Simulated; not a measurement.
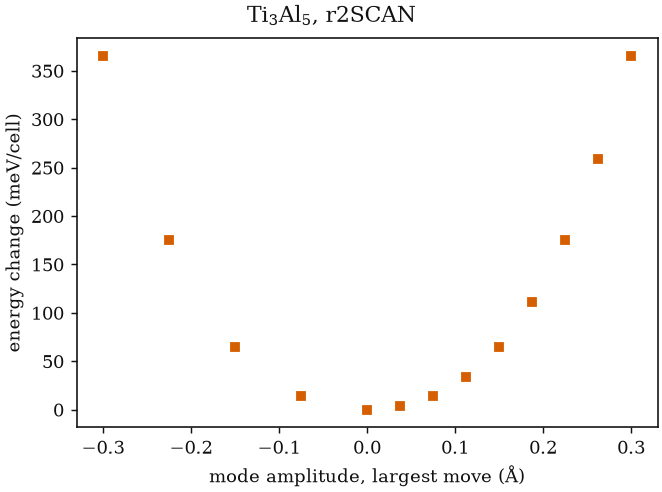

The figure shows the energy change against mode amplitude for Ti₃Al₅, space group P4/mmm (No. 123).

Structure:
```yaml
crystal:
  lattice:
    - [3.89829, 0.00000, 0.00000]
    - [0.00000, 3.89829, 0.00000]
    - [0.00000, 0.00000, 8.32493]
  atoms:
    - { symbol: Ti, position: [0.00000, 0.00000, 0.50000] }
    - { symbol: Ti, position: [0.50000, 0.50000, 0.00000] }
    - { symbol: Ti, position: [0.50000, 0.50000, 0.50000] }
    - { symbol: Al, position: [0.00000, 0.50000, 0.25133] }
    - { symbol: Al, position: [0.00000, 0.50000, 0.74867] }
    - { symbol: Al, position: [0.50000, 0.00000, 0.25133] }
    - { symbol: Al, position: [0.50000, 0.00000, 0.74867] }
    - { symbol: Al, position: [0.00000, 0.00000, 0.00000] }
```

Displacement pattern for amplitude 1 (x, y, z for each atom, in the order of the cell):
```json
{"atom": "Ti1", "x": "0.00", "y": "0.00", "z": "-0.09"}
{"atom": "Ti2", "x": "0.00", "y": "0.00", "z": "-0.75"}
{"atom": "Ti3", "x": "0.00", "y": "0.00", "z": "1.00"}
{"atom": "Al4", "x": "0.00", "y": "0.00", "z": "-0.10"}
{"atom": "Al5", "x": "0.00", "y": "0.00", "z": "-0.10"}
{"atom": "Al6", "x": "0.00", "y": "0.00", "z": "-0.10"}
{"atom": "Al7", "x": "0.00", "y": "0.00", "z": "-0.10"}
{"atom": "Al8", "x": "0.00", "y": "0.00", "z": "0.11"}
```

How it was computed, with an electronic-structure code: a normal mode of the cell frozen into a crystal at growing amplitude, by plane-wave density functional theory with PAW datasets, free energies less that of the undisturbed cell, pressure positive in compression; scalar-relativistic. Level: r2SCAN, no spin polarisation.

```csv
setting,value
wave cutoff,500 eV
k mesh,10×10×6
occupations,Gaussian
smearing width,0.15 eV
k shift,"(0, 0, 0) (mesh steps)"
start,relaxed
```

The points at mode amplitude −0.225, −0.075, 0.15 and 0.3 follow from computed ones by symmetry.

From this curve and the settings, what does the calculation give for the force along the mode and pressure at the same points?

The force along the mode falls from 3.13 eV/Å at mode amplitude −0.3000 Å to −3.13 eV/Å at 0.3000 Å, and changes sign near 0.000 Å. The pressure goes from 1.386 GPa at mode amplitude −0.3000 Å to 1.386 GPa at 0.3000 Å, not monotonically, with a low of 0.019 GPa at 0.0000 Å.

| mode amplitude, largest move (Å) | force along the mode (eV/Å) | pressure (GPa) |
| --- | --- | --- |
| −0.3000 | 3.13 | 1.386 |
| −0.2250 | 1.96 | 0.708 |
| −0.1500 | 1.01 | 0.290 |
| −0.0750 | 0.40 | 0.081 |
| 0.0000 | 0.00 | 0.019 |
| 0.0375 | −0.18 | 0.034 |
| 0.0750 | −0.40 | 0.081 |
| 0.1125 | −0.67 | 0.164 |
| 0.1500 | −1.01 | 0.290 |
| 0.1875 | −1.45 | 0.468 |
| 0.2250 | −1.96 | 0.708 |
| 0.2625 | −2.53 | 1.013 |
| 0.3000 | −3.13 | 1.386 |

Run times: 9 of the runs behind this (r2SCAN single point; inputs of 8 atoms) took 15 to 30 s of wall time each (median 16 s), on 2 threads of AMD EPYC 7R43 (Zen 3) or Intel Xeon 6975P-C (Granite Rapids). Launch command: `dft run input.yaml --threads 2 --pin off --max-ram 5120MiB --backend cpu --events-out ev --progress --plain --runs-dir out`. The hosts were shared, and the program was a development build.
